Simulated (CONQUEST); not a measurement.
**Run report: MgO, converge calculation**

The run: converge calculation of MgO (4 atoms in the cell). Method and program: Kohn-Sham DFT of a periodic cell, PBEsol, PseudoDojo NC PBEsol, no spin polarisation (CONQUEST 1.3).

The structure derives from a Materials Project entry. It belongs to a series of runs on one base structure; here: k_mesh = [9, 9, 6].

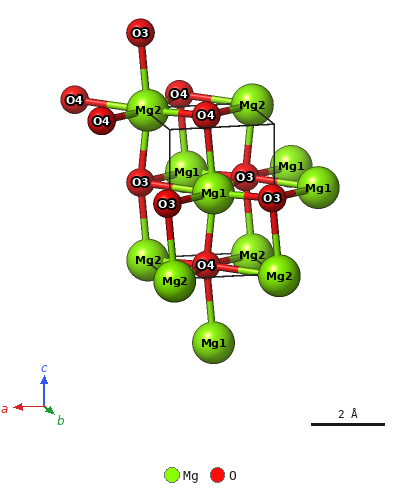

Fig. 1: The structure (ball-and-stick view of the cell of the calculation, seen at an oblique angle; bonded neighbours outside the cell are drawn too; atoms are numbered from 1 in the order of the input). Near neighbours in the crystal (not all of them lie inside the picture): Mg has 6 O at 1.95 to 2.26 Å; O has 6 Mg at 1.95 to 2.26 Å.

Key numbers:

| quantity | value |
| --- | --- |
| outcome | converged |
| space group (tolerance 0.01 Å) | P1 (1) |
| electrons treated | 32 |
| free energy | −4129.8328 eV |
| Fermi energy of the self-consistent step | −7.706 eV |
| gap on the k-point mesh | 4.61 eV |
| pressure | 10.50 GPa |
| largest force (length of the vector) | 1.477 eV/Å |
| hardware | 1 thread of AMD EPYC (Zen 3), 24 GiB of memory available, shared host |
| wall time | 2.4 min |
| peak memory | 0.61 GiB |

Notes:

The cell is under a pressure of 10.5 GPa at this level, so it is not at its volume of zero pressure.

The input:
```
IO.Title MgO
IO.Coordinates coords.dat
IO.FractionalAtomicCoords T
IO.Iprint 2
IO.Iprint_init 1
General.NumberOfSpecies 2
General.PseudopotentialType hamann
AtomMove.TypeOfRun static
AtomMove.FullStress T
Grid.GridCutoff 150
DM.SolutionMethod diagon
Diag.MPMesh T
Diag.GammaCentred T
Diag.MPMeshX 9
Diag.MPMeshY 9
Diag.MPMeshZ 6
Diag.kT 0.00183747
minE.SCTolerance 1e-6
SC.MaxIters 100
IO.AtomChargeOutput T
%block ChemicalSpeciesLabel
1 24.310 Mg
2 16.000 O
%endblock
```

Launched with:
```bash
OMP_NUM_THREADS=1 Conquest
```

What the program printed:
```
Simulation cell dimensions:     5.6042 a0 x     5.6042 a0 x     7.9255 a0

      Atomic coordinates (a0)
         Atom         X         Y         Z  Species
            1    2.5747    2.9811    3.8848        1
            2    5.3767    0.1790    7.8476        1
            3    0.1473    0.1398    4.0414        2
            4    2.9494    2.9419    0.0787        2

         Monkhorst-Pack mesh:   9 x   9 x   6 gamma-centred
        This calculation includes non-local pseudopotentials,
         with a maximum core radius of      9.03060065

    Job title: MgO
    Job to be run: static calculation

    Ground state search:
      Support functions represented with PAO basis
      1:1 PAO to SF mapping
      Non-spin-polarised electrons
      Solving for the K matrix using diagonalisation
      Using Fermi-Dirac smearing

    Integration grid size:     32 x   32 x   48

    Integration grid spacing:  0.175 a0 x 0.175 a0 x 0.165 a0

    Number of species:  2
    --------------------------------------------------------
    |   #  mass (au)  Charge (e)  SF Rad (a0)  NSF  Label  |
    --------------------------------------------------------
    |   1     24.310      10.000        9.282    9  Mg     |
    |   2     16.000       6.000        5.079   13  O      |
    --------------------------------------------------------
          SCF tolerance:                 0.00000100
          SCF iterations:               100

    LibXC version:  6. 2. 2
    Using the GGA functional Perdew, Burke & Ernzerhof SOL
    Using the GGA functional Perdew, Burke & Ernzerhof SOL

           radial cut-off to be used is taken to be max PAO cut-off radius for this species:    9.030601

           greatest ang. mom. for making density from PAOs:  1

           radial cut-off to be used is taken to be max PAO cut-off radius for this species:    4.856058

           greatest ang. mom. for making density from PAOs:  2
    Minimum blocs/proc is      768. Maximum blocs/proc is      768
    set_atom_dens: In set_atomic_density, electrons :      32.000000000000
 matrix_size & matrix_size_padH =           44          44

    Screened ion int: energy:    -115.103116025033 Ha

    new_SC_potl: Starting.  Tolerance:  0.10000E-05

    PulayMixSC: Starting Pulay mixing, A_up =  0.500 A_dn =  0.500
    PulayMixSC: Spin non-polarised calculation.
          Harris-Foulkes Energy            :      -151.866624679470362 Ha
          (TS=0 as O(N) or entropic contribution is negligible)
          DFT Total Energy                 :      -151.623040240515110 Ha
          Total number of electrons        :        32.000000000000007
    PulayMixSC: Pulay iteration     1 residual:              0.76169E-02
          Harris-Foulkes Energy            :      -151.780037422603414 Ha
          (TS=0 as O(N) or entropic contribution is negligible)
          DFT Total Energy                 :      -151.751119997752539 Ha
          Total number of electrons        :        31.999991957507142
    PulayMixSC: Pulay iteration     2 residual:              0.40692E-02
          Harris-Foulkes Energy            :      -151.769207096193469 Ha
          (TS=0 as O(N) or entropic contribution is negligible)
          DFT Total Energy                 :      -151.768386931538544 Ha
          Total number of electrons        :        31.999984598279227
    PulayMixSC: Pulay iteration     3 residual:              0.12830E-02
          Harris-Foulkes Energy            :      -151.768564545059832 Ha
          (TS=0 as O(N) or entropic contribution is negligible)
          DFT Total Energy                 :      -151.768549147802048 Ha
          Total number of electrons        :        31.999973852371667
    PulayMixSC: Pulay iteration     4 residual:              0.84246E-04
          Harris-Foulkes Energy            :      -151.768555042088906 Ha
          (TS=0 as O(N) or entropic contribution is negligible)
          DFT Total Energy                 :      -151.768553875542409 Ha
          Total number of electrons        :        31.999973995382838
    PulayMixSC: Pulay iteration     5 residual:              0.21865E-04
          Harris-Foulkes Energy            :      -151.768554619876397 Ha
          (TS=0 as O(N) or entropic contribution is negligible)
          DFT Total Energy                 :      -151.768554521839718 Ha
          Total number of electrons        :        31.999973777204179
    PulayMixSC: Pulay iteration     6 residual:              0.54798E-05
          Harris-Foulkes Energy            :      -151.768554573507970 Ha
          (TS=0 as O(N) or entropic contribution is negligible)
          DFT Total Energy                 :      -151.768554573457948 Ha
          Total number of electrons        :        31.999973826816031
    PulayMixSC: Pulay iteration     7 residual:              0.15429E-06
    PulayMixSC: Reached SCF tolerance of  0.15429E-06 after      7 iterations
      | Number of electrons      =        31.999974
      |* band energy as 2Tr[K.H] =       -42.476683185985664 Ha
      |  screened ion-ion energy =      -115.103116025032975 Ha
      |  Ha correction           =        -0.094667694081902 Ha
      |  XC correction           =         5.905916029791089 Ha
      |* Harris-Foulkes energy   =      -151.768554573507970 Ha
      |* DFT total energy        =      -151.768554573457948 Ha
      |  estimated accuracy      =        -0.000000000050022 Ha

    force: Forces on atoms (Ha/a0)
    force:  Atom   X              Y              Z
    force:     1   0.0222882188  -0.0033529539   0.0087562057
    force:     2   0.0222882188  -0.0033529539   0.0087562057
    force:     3  -0.0270046052   0.0026133019  -0.0094551440
    force:     4  -0.0270046052   0.0026133019  -0.0094551440

    force: Maximum force :        0.02700461(Ha/a0) on atom         4 in x direction
    force: Force Residual:        0.02655330 Ha/a0
    force: Total stress:        -10.37456567     1.67801327     1.23133993 GPa
                             1.67801327   -13.62318890    -0.09713737
                             1.23133993    -0.09713737    -7.49458749
    force: Average pressure:     10.49744735 GPa

    force: Finished force
    get_E_and_F: Change in energy during last step of electronic optimisation:  0.46368E-07

    BIBLIOGRAPHY: Please consider citing the following references in the conquest.bib file

    CONQUEST:         Bowler2002pt, Miyazaki2004, Nakata2020
    Basis:            Bowler2019
    DM:               Bowler:2006xr
    Pseudopotentials: Hamann2013, Bowler2019
    XC references from LibXC:
```

File coords.dat:
```
    5.6041865540     0.0000000000     0.0000000000
    0.0000000000     5.6041865540     0.0000000000
    0.0000000000     0.0000000000     7.9255166296
4
  0.4594165000   0.5319455000   0.4901655000 1 T T T
  0.9594165000   0.0319455000   0.9901655000 1 T T T
  0.0262915000   0.0249395000   0.5099245000 2 T T T
  0.5262915000   0.5249395000   0.0099245000 2 T T T
```

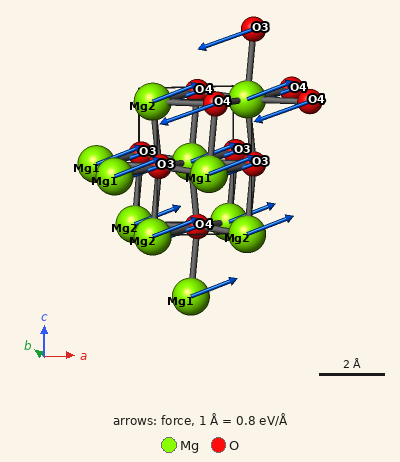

Fig. 2: Forces on the atoms as blue arrows (ball-and-stick view of the cell of the calculation, seen slightly off an axis; bonded neighbours outside the cell are drawn too; atoms are numbered from 1 in the order of the input). The largest act on O3, O4 (1.48 eV/Å); Mg1, Mg2 (1.24 eV/Å). The geometry is not a stationary point of this energy.
